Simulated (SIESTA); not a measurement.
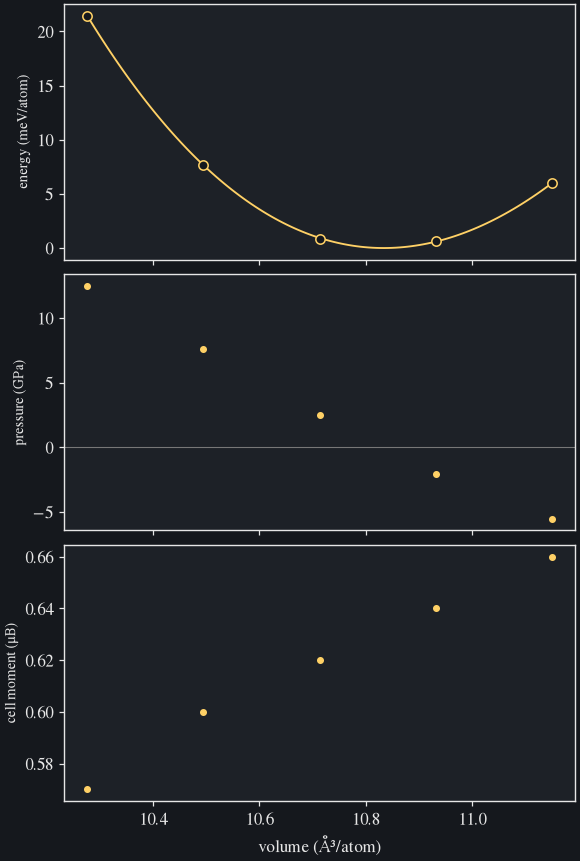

Calculation (SIESTA 5.4.2): DFT in numerical atomic orbitals with pseudopotentials, collinear spins; energies at scaled volumes of the given cell, shape and fractions fixed, counted from the fit's minimum, third-order Birch-Murnaghan fit. Level: PBEsol, collinear spin.

```json
{"setting": "k mesh", "value": "8×8×8"}
{"setting": "occupations", "value": "Fermi–Dirac"}
{"setting": "smearing width", "value": "0.05 eV"}
{"setting": "potentials", "value": "PseudoDojo 0.4 standard, converted to PSML, two zetas on semicore shells"}
{"setting": "program settings", "value": "basis DZP, mesh cutoff 800 Ry"}
```

Cell as given: a = 3.523 Å, b = 3.523 Å, c = 3.523 Å, α = 90.00°, β = 90.00°, γ = 90.00°; 4 atoms.

Energy, pressure and cell moment against volume for AlNi₃, space group Pm-3m (No. 221).

A third-order Birch–Murnaghan fit gives V0 = 10.83 Å³/atom, B0 = 219 GPa and B′ = 4.2. The energy is 21.46 meV/atom at volume 10.28 Å³/atom and 6.00 meV/atom at 11.15 Å³/atom; the lowest computed point is at volume 10.93 Å³/atom (0.65 meV/atom). The pressure falls from 12.47 GPa at volume 10.28 Å³/atom to −5.53 GPa at 11.15 Å³/atom, and changes sign near 10.83 Å³/atom. The cell moment rises from 0.57 μB at volume 10.28 Å³/atom to 0.66 μB at 11.15 Å³/atom.

Keep in mind: mulliken charges mean little with such far-reaching orbitals; short basis over semicore shells.

The PBEsol equation of state behind this (4 atoms in its input) took 32 min (wall time) on one thread of Intel Xeon Platinum 8488C (Sapphire Rapids). The host was shared with other jobs, which can slow a run.
